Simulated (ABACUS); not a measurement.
## Electronic-structure run of Na

System: Na (Im-3m, 1 atom in the cell).
Method: Kohn-Sham DFT of a periodic cell, AM05, PseudoDojo NC SR 0.5 PBE standard, no spin polarisation (ABACUS 3.10.1).

The structure derives from an entry of the Crystallography Open Database.

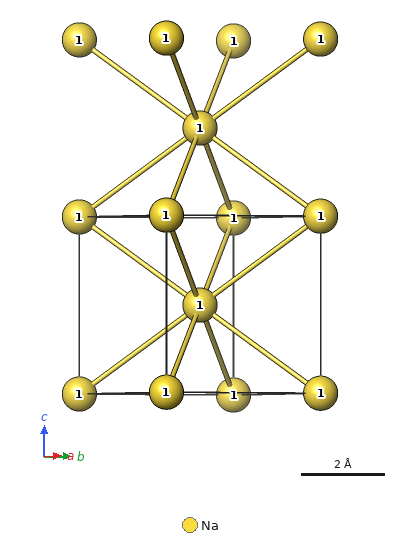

**Figure 1.** The structure (ball-and-stick view of the cell 2 times as large as that of the calculation, set on its symmetry axes, repeated 1 × 1 × 2, seen at an oblique angle; atoms are numbered from 1 in the order of the input). Near neighbours in the crystal (not all of them lie inside the picture): Na has 8 Na at 3.71 Å.

## Summary

```json
{"quantity": "outcome", "value": "converged"}
{"quantity": "space group (tolerance 0.01 Å)", "value": "Im-3m (229)"}
{"quantity": "electrons treated", "value": "9"}
{"quantity": "free energy", "value": "−1239.6034 eV"}
{"quantity": "Fermi energy of the self-consistent step", "value": "1.425 eV"}
{"quantity": "gap on the k-point mesh", "value": "none (metallic)"}
{"quantity": "pressure", "value": "−0.34 GPa"}
{"quantity": "largest force (length of the vector)", "value": "under 0.001 eV/Å"}
{"quantity": "hardware", "value": "4 threads of AMD EPYC 7571, 16 GiB of memory available, shared host"}
{"quantity": "wall time", "value": "19 s (CPU time 70 s)"}
{"quantity": "peak memory", "value": "0.32 GiB"}
```

## The input
```python
"""ABACUS run from a structure file: ASE reads it, the script writes STRU, KPT and INPUT."""
import re
import subprocess
from ase.io import read
from ase.units import Bohr

atoms = read("POSCAR")
atoms = atoms[(-atoms.numbers).argsort(kind="stable")]  # ABACUS lists atoms element by element
pseudo = {'Na': 'Na.upf'}
orbital = {}
magmoms = None
kmesh = [7, 7, 7]
params = {
    'suffix': 'Na',
    'calculation': 'scf',
    'basis_type': 'pw',
    'pseudo_dir': './',
    'symmetry': 1,
    'dft_functional': 'GGA_X_AM05+GGA_C_AM05',
    'ecutwfc': 89,
    'pseudo_rcut': 10,
    'nspin': 1,
    'nbands': 15,
    'ks_solver': 'dav',
    'smearing_method': 'fd',
    'smearing_sigma': 0.00367493,
    'scf_thr': 1e-08,
    'scf_nmax': 100,
    'mixing_type': 'broyden',
    'mixing_beta': 0.7,
    'cal_force': 1,
    'cal_stress': 1,
    'out_chg': 1,
    'kpar': 4,
}

symbols = atoms.get_chemical_symbols()
elements = list(dict.fromkeys(symbols))
lines = ["ATOMIC_SPECIES"] + [f"{e} {atoms.get_masses()[symbols.index(e)]:.4f} {pseudo[e]}" for e in elements]
if orbital:
    lines += ["", "NUMERICAL_ORBITAL"] + [orbital[e] for e in elements]
lines += ["", "LATTICE_CONSTANT", f"{1 / Bohr:.10f}", "", "LATTICE_VECTORS"]
lines += [" ".join(f"{x:.10f}" for x in v) for v in atoms.cell]
lines += ["", "ATOMIC_POSITIONS", "Direct"]
for e in elements:
    lines += ["", e, "0.0", str(symbols.count(e))]
    for i, p in enumerate(atoms.get_scaled_positions(wrap=False)):
        if symbols[i] == e:
            mag = "" if magmoms is None else " mag " + " ".join(str(x) for x in (magmoms[i] if isinstance(magmoms[i], list) else [magmoms[i]]))
            lines.append(" ".join(f"{x:.10f}" for x in p) + " 1 1 1" + mag)
open("STRU", "w").write("\n".join(lines) + "\n")
open("KPT", "w").write("K_POINTS\n0\nGamma\n%d %d %d 0 0 0\n" % tuple(kmesh))
open("INPUT", "w").write("INPUT_PARAMETERS\n" + "".join(f"{k:<20s}{v}\n" for k, v in params.items()))

done = subprocess.run(['mpirun', '-np', '4', 'abacus'])
if done.returncode:
    raise SystemExit(done.returncode)
log = open("OUT.Na/running_scf.log").read()
print("final energy (eV):", re.findall(r"FINAL_ETOT_IS (\S+)", log))
```

## File POSCAR
```
Na
1.0
   -2.1410000000      2.1410000000      2.1410000000
    2.1410000000     -2.1410000000      2.1410000000
    2.1410000000      2.1410000000     -2.1410000000
Na
1
Direct
    0.0000000000      0.0000000000      0.0000000000
```

## File INPUT
```
INPUT_PARAMETERS
suffix              Na
calculation         scf
basis_type          pw
pseudo_dir          ./
symmetry            1
dft_functional      GGA_X_AM05+GGA_C_AM05
ecutwfc             89
pseudo_rcut         10
nspin               1
nbands              15
ks_solver           dav
smearing_method     fd
smearing_sigma      0.00367493
scf_thr             1e-08
scf_nmax            100
mixing_type         broyden
mixing_beta         0.7
cal_force           1
cal_stress          1
out_chg             1
kpar                4
```

## File STRU
```
ATOMIC_SPECIES
Na 22.9898 Na.upf

LATTICE_CONSTANT
1.8897261258

LATTICE_VECTORS
-2.1410000000 2.1410000000 2.1410000000
2.1410000000 -2.1410000000 2.1410000000
2.1410000000 2.1410000000 -2.1410000000

ATOMIC_POSITIONS
Direct

Na
0.0
1
-0.0000000000 0.0000000000 0.0000000000 1 1 1
```

## File KPT
```
K_POINTS
0
Gamma
7 7 7 0 0 0
```

Launched with:
```bash
OMP_NUM_THREADS=1 python run_abacus.py > log
```

## Output
```
ABACUS v3.10.1

               Atomic-orbital Based Ab-initio Computation at UStc

 ------------------------------------------------------------------------------------

 READING GENERAL INFORMATION
                           global_out_dir = OUT.Na/
                           global_in_card = INPUT
                               pseudo_dir = ./
                              orbital_dir =
                                    DSIZE = 4
                                    GSIZE = 1

 READING UNITCELL INFORMATION
                                    ntype = 1
                  lattice constant (Bohr) = 1.88973
              lattice constant (Angstrom) = 1

 READING ATOM TYPE 1
                               atom label = Na
                      L=0, number of zeta = 1
                      L=1, number of zeta = 1
                      L=2, number of zeta = 1
             number of atom for this type = 1

                        TOTAL ATOM NUMBER = 1
DIRECT COORDINATES
    atom                   x                   y                   z     mag                  vx                  vy                  vz
taud_Na1            0.0000000000        0.0000000000        0.0000000000  0.0000        0.0000000000        0.0000000000        0.0000000000

                          Volume (Bohr^3) = 264.915
                             Volume (A^3) = 39.2563

 Lattice vectors: (Cartesian coordinate: in unit of a_0)
               -2.141              +2.141              +2.141
               +2.141              -2.141              +2.141
               +2.141              +2.141              -2.141
 Reciprocal vectors: (Cartesian coordinate: in unit of 2 pi/a_0)
                   +0           +0.233536           +0.233536
            +0.233536                  +0           +0.233536
            +0.233536           +0.233536                  +0
 The esolver type has been set to : ksdft_pw

                PAO radial cut off (Bohr) = 10

 Read in pseudopotential file is Na.upf
                     pseudopotential type = NC
          exchange-correlation functional = PBE
                 nonlocal core correction = 0
                        valence electrons = 9
                                     lmax = 1
                           number of zeta = 3
                     number of projectors = 4
                           L of projector = 0
                           L of projector = 0
                           L of projector = 1
                           L of projector = 1
 XC functional updated to : GGA_X_AM05+GGA_C_AM05
          exchange-correlation functional = GGA_X_AM05+GGA_C_AM05
     initial pseudo atomic orbital number = 5

 SETUP THE ELECTRONS NUMBER
            electron number of element Na = 9
      total electron number of element Na = 9
            AUTOSET number of electrons:  = 9
                           occupied bands = 5
                                   NBANDS = 15
                                   NLOCAL = 9

%%%%%%%%%%%%%%%%%%%%%%%%%%%%%%%%%%%%%%%%%%%%%%%%%%%%%%%%%%%%%%%%%%%%%%%%%%%%%%%%%%%%%%%%%%%%%%%%%%%%%%%%%%
 Warning: the number of valence electrons in pseudopotential > 1 for Na: [Ne] 3s1
 Pseudopotentials with additional electrons can yield (more) accurate outcomes, but may be less efficient.
 If you're confident that your chosen pseudopotential is appropriate, you can safely ignore this warning.
%%%%%%%%%%%%%%%%%%%%%%%%%%%%%%%%%%%%%%%%%%%%%%%%%%%%%%%%%%%%%%%%%%%%%%%%%%%%%%%%%%%%%%%%%%%%%%%%%%%%%%%%%%

 SETUP THE PLANE WAVE BASIS
 energy cutoff for charge/potential (unit:Ry) = 356
            fft grid for charge/potential = [ 45, 45, 45 ]
                        fft grid division = [ 1, 1, 1 ]
        big fft grid for charge/potential = [ 45, 45, 45 ]
                                     nbxx = 91125
                                     nrxx = 91125

 SETUP PLANE WAVES FOR CHARGE/POTENTIAL
                    number of plane waves = 30093
                         number of sticks = 1315

 PARALLEL PW FOR CHARGE/POTENTIAL
     PROC   COLUMNS(POT)             PW
        1           1315          30093
 --------------- sum -------------------
        1           1315          30093
                            number of |g| = 273
                                  max |g| = 32.178
                                  min |g| = 0

----------- Double Check Mixing Parameters Begin ------------
mixing_type: broyden
mixing_beta: 0.7
mixing_gg0: 1
mixing_gg0_min: 0.1
mixing_ndim: 8
----------- Double Check Mixing Parameters End ------------

 LATTICE VECTORS: (CARTESIAN COORDINATE: IN UNIT OF A0)
               -2.141              +2.141              +2.141
               +2.141              -2.141              +2.141
               +2.141              +2.141              -2.141
                       right hand lattice = 1
                                   NORM_A = 3.70832
                                   NORM_B = 3.70832
                                   NORM_C = 3.70832
                           ALPHA (DEGREE) = 109.471
                           BETA  (DEGREE) = 109.471
                           GAMMA (DEGREE) = 109.471

 The lattice vectors have been changed (STRU_SIMPLE.cif)

(for optimal symmetric configuration:)
                             BRAVAIS TYPE = 2
                     BRAVAIS LATTICE NAME = 02. Cubic I (body-centered)
                                    ibrav = 2
                                    IBRAV = 2
                                  BRAVAIS = BODY CENTERED CUBIC
                       LATTICE CONSTANT A = 4.282
Original cell was already a primitive cell.
                        ROTATION MATRICES = 48
              PURE POINT GROUP OPERATIONS = 48
                   SPACE GROUP OPERATIONS = 48
                              POINT GROUP = O_h
               POINT GROUP IN SPACE GROUP = O_h

 SETUP K-POINTS
                                    nspin = 1
                   Input type of k points = Monkhorst-Pack(Gamma)
                                   nkstot = 343
                       right hand lattice = 1
(for reciprocal lattice: )
                             BRAVAIS TYPE = 3
                     BRAVAIS LATTICE NAME = 03. Cubic F (face-centered)
                                    ibrav = 3
                       right hand lattice = 1
(for k-lattice: )
                             BRAVAIS TYPE = 3
                     BRAVAIS LATTICE NAME = 03. Cubic F (face-centered)
                                    ibrav = 3
                       right hand lattice = 1
                        ROTATION MATRICES = 48
                               nkstot_ibz = 20
K-POINTS REDUCTION ACCORDING TO SYMMETRY
     IBZ    DIRECT_X    DIRECT_Y    DIRECT_Z  WEIGHT  ibz2bz
       1  0.00000000  0.00000000  0.00000000  0.0029       0
       2 -0.14285714  0.14285714  0.00000000  0.0350       1
       3 -0.28571429  0.28571429  0.00000000  0.0350       2
       4 -0.42857143  0.42857143  0.00000000  0.0350       3
       5 -0.14285714 -0.14285714  0.28571429  0.0700       8
       6 -0.14285714 -0.28571429  0.42857143  0.1399       9
       7  0.42857143  0.42857143  0.14285714  0.0700      10
       8  0.42857143  0.28571429  0.28571429  0.0700      16
       9 -0.14285714 -0.14285714  0.42857143  0.0233      57
      10  0.42857143  0.28571429  0.14285714  0.0700      58
      11 -0.14285714  0.14285714  0.14285714  0.0175      62
      12  0.28571429  0.28571429  0.28571429  0.0233      65
      13  0.28571429  0.14285714 -0.28571429  0.0700      68
      14 -0.42857143  0.42857143  0.14285714  0.0700      74
      15 -0.42857143  0.28571429  0.28571429  0.0700      75
      16  0.42857143  0.28571429  0.42857143  0.0700      81
      17  0.28571429  0.28571429 -0.28571429  0.0175     117
      18 -0.42857143  0.42857143  0.28571429  0.0700     123
      19  0.42857143  0.42857143  0.42857143  0.0233     130
      20 -0.42857143  0.42857143  0.42857143  0.0175     172

                               nkstot now = 20
[... K-POINTS DIRECT COORDINATES: 20 rows ...]

           k-point number in this process = 5
       minimum distributed K point number = 5
[... stars of the k points ...]

[... K-POINTS CARTESIAN COORDINATES: 5 rows ...]

[... K-POINTS DIRECT COORDINATES: 5 rows ...]

 SETUP PLANE WAVES FOR WAVE FUNCTIONS
     energy cutoff for wavefunc (unit:Ry) = 89
              fft grid for wave functions = [ 45, 45, 45 ]
                    number of plane waves = 4321
                         number of sticks = 363

 PARALLEL PW FOR WAVE FUNCTIONS
     PROC   COLUMNS(POT)             PW
        1            363           4321
 --------------- sum -------------------
        1            363           4321

 SETUP NONLOCAL PSEUDOPOTENTIALS IN PLANE WAVE BASIS
 Na non-local projectors:
 projector 1 L=0
 projector 2 L=0
 projector 3 L=1
 projector 4 L=1
      TOTAL NUMBER OF NONLOCAL PROJECTORS = 8

 Init Non-Local PseudoPotential table :
 Init Non-Local-Pseudopotential done.

                                     npwx = 3781

 Make real space PAO into reciprocal space.
       max mesh points in Pseudopotential = 1001
     dq(describe PAO in reciprocal space) = 0.01
                                    max q = 1136

 number of pseudo atomic orbitals for Na is 3
WARNING: norm of atomic wavefunction # 3 of atomic type Na is 0.996862, renormalized

 -------------------------------------------
 SELF-CONSISTENT
 -------------------------------------------
                                 init_chg = atomic

 PW ALGORITHM --------------- ION=   1  ELEC=   1--------------------------------
 Notice: Threshold on eigenvalues was too large.
 hsover_error=0.09 > DRHO=0.0024686
 Origin diag ethr = 0.01
 New diag ethr = 2.74288e-05

 Density error is 0.00249968584757
                          Error Threshold = 2.74288336297e-05
----------------------------------------------------------
     Energy           Rydberg                 eV
----------------------------------------------------------
 E_KohnSham     -91.1086572891       -1239.5968762606
 E_Harris       -91.6244286500       -1246.6143056348
 E_Fermi        0.1083717774         1.4744736748
----------------------------------------------------------

 PW ALGORITHM --------------- ION=   1  ELEC=   2--------------------------------

 Density error is 0.000173647876399
                          Error Threshold = 2.77742871952e-05
----------------------------------------------------------
     Energy           Rydberg                 eV
----------------------------------------------------------
 E_KohnSham     -91.1091323535       -1239.6033398433
 E_Harris       -91.1291121163       -1239.8751784628
 E_Fermi        0.1059347099         1.4413156712
----------------------------------------------------------

 PW ALGORITHM --------------- ION=   1  ELEC=   3--------------------------------

 Density error is 2.79017510359e-05
                          Error Threshold = 1.92942084888e-06
----------------------------------------------------------
     Energy           Rydberg                 eV
----------------------------------------------------------
 E_KohnSham     -91.1091378021       -1239.6034139754
 E_Harris       -91.1343464957       -1239.9463958473
 E_Fermi        0.1052856909         1.4324853146
----------------------------------------------------------

 PW ALGORITHM --------------- ION=   1  ELEC=   4--------------------------------

 Density error is 1.00817902811e-07
                          Error Threshold = 3.10019455955e-07
----------------------------------------------------------
     Energy           Rydberg                 eV
----------------------------------------------------------
 E_KohnSham     -91.1091401210       -1239.6034455265
 E_Harris       -91.1103559536       -1239.6199877774
 E_Fermi        0.1047612271         1.4253496177
----------------------------------------------------------

 PW ALGORITHM --------------- ION=   1  ELEC=   5--------------------------------

 Density error is 3.8090129694e-08
                          Error Threshold = 1.12019892012e-09
----------------------------------------------------------
     Energy           Rydberg                 eV
----------------------------------------------------------
 E_KohnSham     -91.1091401598       -1239.6034460539
 E_Harris       -91.1099370190       -1239.6142878798
 E_Fermi        0.1047522299         1.4252272045
----------------------------------------------------------

 PW ALGORITHM --------------- ION=   1  ELEC=   6--------------------------------

 Density error is 7.9223646894e-09
                          Error Threshold = 4.23223663267e-10
----------------------------------------------------------
     Energy           Rydberg                 eV
----------------------------------------------------------
 E_KohnSham     -91.1091401664       -1239.6034461433
 E_KS(sigma->0) -91.1089592390       -1239.6009844996
 E_Harris       -91.1084403004       -1239.5939239779
 E_band         -17.8090915410       -242.3051211607
 E_one_elec     -82.2858160219       -1119.5559624771
 E_Hartree      40.9649430789        557.3566441185
 E_xc           -13.3587246491       -181.7547732414
 E_Ewald        -36.4291807194       -495.6444312560
 E_entropy(-TS) -0.0003618548        -0.0049232874
 E_descf        0.0000000000         0.0000000000
 E_exx          0.0000000000         0.0000000000
 E_Fermi        0.1047382817         1.4250374298
----------------------------------------------------------

 charge density convergence is achieved
 final etot is -1239.6034461 eV
 EFERMI = 1.4250374298 eV

 STATE ENERGY(eV) AND OCCUPATIONS    NSPIN == 1
 1/5 kpoint (Cartesian) = 0.0000 0.0000 0.0000 (3781 pws)
       1       -51.4647     0.00583090
       2       -23.2560     0.00583090
       3       -23.2560     0.00583090
       4       -23.2560     0.00583090
       5       -1.68261     0.00583090
       6        12.8937        0.00000
       7        12.8937        0.00000
       8        12.8937        0.00000
       9        13.8104        0.00000
      10        13.8104        0.00000
      11        14.2806        0.00000
      12        14.2806        0.00000
      13        14.2806        0.00000
      14        14.6955        0.00000
      15        14.6955        0.00000

 2/5 kpoint (Cartesian) = 0.033362 -0.033362 0.0000 (3757 pws)
       1       -51.4644      0.0699708
       2       -23.2616      0.0699708
       3       -23.2579      0.0699708
       4       -23.2560      0.0699708
       5       -1.33810      0.0699708
       6        9.87028    3.09381e-75
       7        11.4794        0.00000
       8        11.9144        0.00000
       9        12.2707        0.00000
      10        13.0074        0.00000
      11        14.7325        0.00000
      12        14.7885        0.00000
      13        16.2703        0.00000
      14        16.3617        0.00000
      15        16.6071        0.00000

 3/5 kpoint (Cartesian) = 0.066724 -0.066724 0.0000 (3775 pws)
       1       -51.4638      0.0699708
       2       -23.2742      0.0699708
       3       -23.2622      0.0699708
       4       -23.2559      0.0699708
       5      -0.317326      0.0699708
       6        6.49829    6.01397e-46
       7        10.1887    5.30950e-78
       8        10.9003    3.49662e-84
       9        11.0759    1.04423e-85
      10        12.1448        0.00000
      11        15.5830        0.00000
      12        15.6381        0.00000
      13        19.0430        0.00000
      14        19.4590        0.00000
      15        19.6519        0.00000

 4/5 kpoint (Cartesian) = 0.10009 -0.10009 0.0000 (3762 pws)
       1       -51.4633      0.0699708
       2       -23.2842      0.0699708
       3       -23.2656      0.0699708
       4       -23.2559      0.0699708
       5        1.33907      0.0593386
       6        3.66250    2.57347e-21
       7        9.53202    2.68243e-72
       8        10.3795    1.16798e-79
       9        10.4792    1.59091e-80
      10        11.5596        0.00000
      11        16.7941        0.00000
      12        17.3135        0.00000
      13        19.2697        0.00000
      14        19.5824        0.00000
      15        22.2548        0.00000

 5/5 kpoint (Cartesian) = 0.033362 0.033362 -0.066724 (3767 pws)
       1       -51.4639       0.139942
       2       -23.2702       0.139942
       3       -23.2601       0.139942
       4       -23.2573       0.139942
       5      -0.655512       0.139942
       6        8.06721    2.83632e-59
       7        8.68647    1.18558e-64
       8        10.7923    6.06712e-83
       9        12.5085        0.00000
      10        13.3494        0.00000
      11        15.2231        0.00000
      12        15.3459        0.00000
      13        17.1372        0.00000
      14        17.6830        0.00000
      15        19.9120        0.00000

------------------------------------------------------------------------------------------
 TOTAL-FORCE (eV/Angstrom)
------------------------------------------------------------------------------------------
                       Na1         0.0000000000         0.0000000000         0.0000000000
------------------------------------------------------------------------------------------

----------------------------------------------------------------
 TOTAL-STRESS (KBAR)
----------------------------------------------------------------
        -3.3819758463         0.0000000000         0.0000000000
         0.0000000000        -3.3819758463        -0.0000000000
        -0.0000000000        -0.0000000000        -3.3819758463
----------------------------------------------------------------
 TOTAL-PRESSURE: -3.381976 KBAR

 --------------------------------------------
 !FINAL_ETOT_IS -1239.6034461433055185 eV
 --------------------------------------------
```
